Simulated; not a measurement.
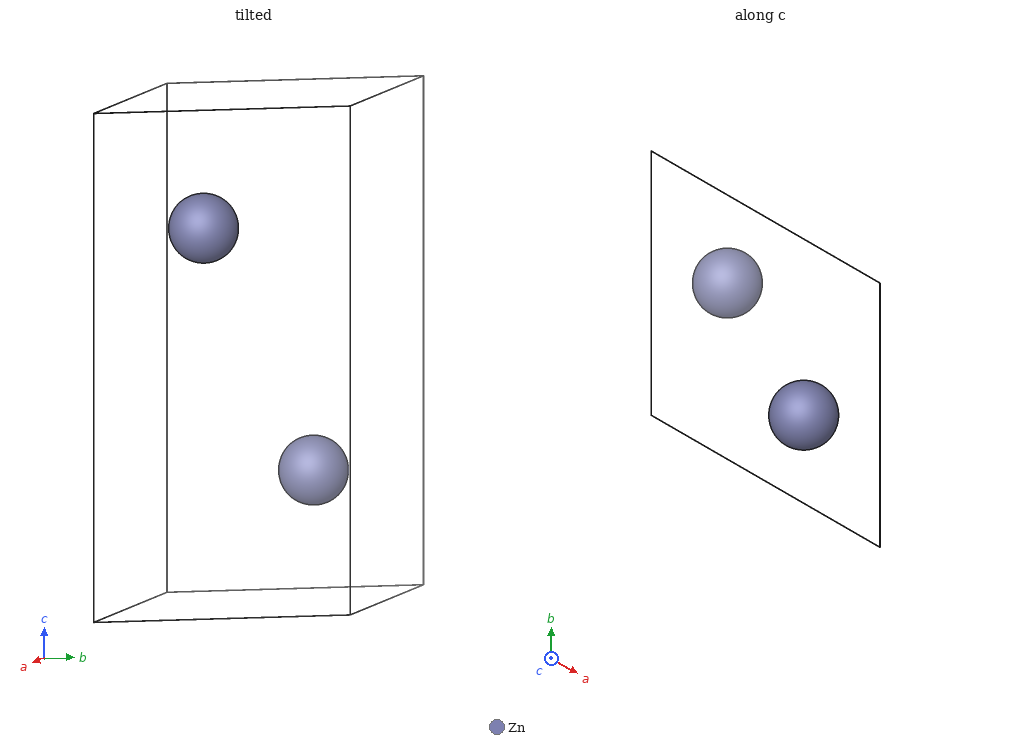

Drawn in the ball-and-stick manner and seen slightly off an axis and along the c axis. The conventional unit cell is drawn as a box.

Zn, hexagonal close-packed (Mg type), space group P6_3/mmc (No. 194), a = 2.633 Å, b = 2.633 Å, c = 5.108 Å, α = 90.00°, β = 90.00°, γ = 120.00°. The initial geometry was a structure as deposited in the Crystallography Open Database. Earlier steps of the study, as a rule a relaxation of our own, may have changed the cell and positions, so they can lie some per cent off the listed ones. An electronic-structure calculation with the program was run on it.

This one geometry was computed with an electronic-structure code (DFT, plane waves, PAW) at three levels of theory: PBEsol, r2SCAN and PBE.

Which level gives the highest pressure at this volume, and what does that say about its equilibrium volume?

Answer. Highest: PBE (0.0 GPa), which points to the largest equilibrium volume. Lowest, with the smallest volume: PBEsol (-5.0 GPa). Levels within 0.5 GPa of each other can't be told apart.

How does the band gap change with the level of theory?

Answer. All levels give a metal.

Collect the results in a table.

Answer.
| level | cutoff (eV) | k-mesh of the run's cell | gap (eV) | pressure (GPa) |
| --- | --- | --- | --- | --- |
| PBEsol | 420 | 18×18×8 | metal | -5.0 |
| r2SCAN | 500 | 18×18×8 | metal | -3.9 |
| PBE | 420 | 18×18×8 | metal | 0.0 |

Gaps are taken on the k-mesh or band path of each run.

Wall times with 2 atoms in the input: PBE single point, 23 s; PBEsol single point, 25 s; r2SCAN single point, 45 s. They ran on one thread of Arm Neoverse V2. Launch command: `dft run input.yaml --threads 1 --pin off --max-ram 2560MiB --backend cpu --events-out ev --progress --plain --runs-dir out`. This isn't a like-for-like benchmark. The hosts were shared, so the times are rough. The program was a development build.
